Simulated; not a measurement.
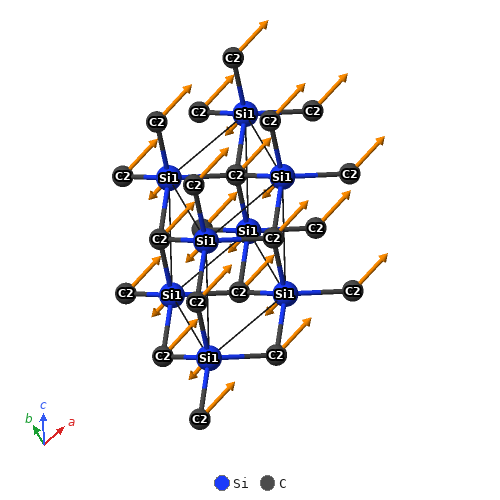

The system is SiC (F-43m, No. 216; 2 atoms in the cell); the picture shows the reference structure; orange arrows give the pattern of the mode. 
- The energy is mapped over a normal mode and a strain (zone-centre modes of the 2-atom cell of this scan).
- The first coordinate is: amplitude of mode 6 (798 cm⁻¹), largest displacement in the unstrained cell; the second: equal normal strain along x, y and z.
- Nothing is relaxed (the pattern is fixed in fractional coordinates).
- The scan uses an 11 × 7 grid; 42 points were computed and 35 follow by symmetry.
- Points are written as (first, second).
- Energies are in meV per cell, from the lowest grid point.
- Level of theory: DFT LDA, scalar-relativistic, plane waves, PAW. Settings: cutoff 520 eV, k-mesh 12×12×12, gaussian smearing 0.05 eV, no spin polarisation.

Its coordinates:

```yaml
crystal:
  lattice:
    - [0.00000, 2.16441, 2.16441]
    - [2.16441, 0.00000, 2.16441]
    - [2.16441, 2.16441, 0.00000]
  atoms:
    - { symbol: Si, position: [0.00000, 0.00000, 0.00000] }
    - { symbol: C, position: [0.75000, 0.75000, 0.75000] }
```

Range: amplitude of mode 6 (798 cm⁻¹), largest displacement in the unstrained cell from −0.060 to 0.060 Å; equal normal strain along x, y and z from −2.50 to 2.50 %.

### What will the energy surface look like?

The lowest grid point is at (0.000 Å, 0.00 %). It is the only kind of minimum in the scanned range. The highest grid point, (−0.060 Å, −2.50 %), lies 170 meV above the lowest. The gap on the k-mesh is 1.3 eV at the lowest point and runs from 0.8 to 1.4 eV over the map.

```tsv
second ↓, first →	−0.060	−0.048	−0.036	−0.024	−0.012	0.000	0.012	0.024	0.036	0.048	0.060
2.50	140	117	99	86	79	76	79	86	99	117	140
1.67	101	77	59	45	37	35	37	45	59	77	101
0.83	78	53	34	20	12	9	12	20	34	53	78
0.00	72	46	26	12	3	0	3	12	26	46	72
−0.83	84	57	36	21	12	9	12	21	36	57	84
−1.67	117	89	67	51	42	39	42	51	67	89	117
−2.50	170	140	118	101	92	88	92	101	118	140	170
```

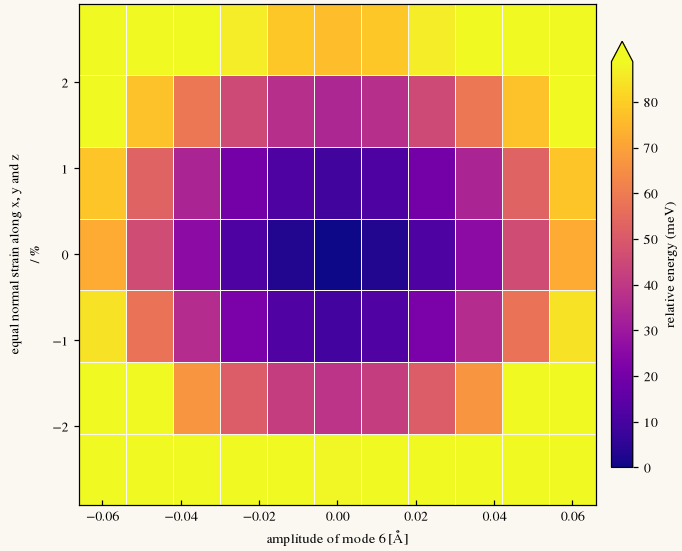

The picture shows one coloured cell a grid point, one colour for all values above the top of the scale.

The whole map (42 points run) took 2.1 min on 1 thread of Intel(R) Xeon(R) 6975P-C (Granite Rapids), with other jobs on the host.

PAW datasets: the set soft_1.
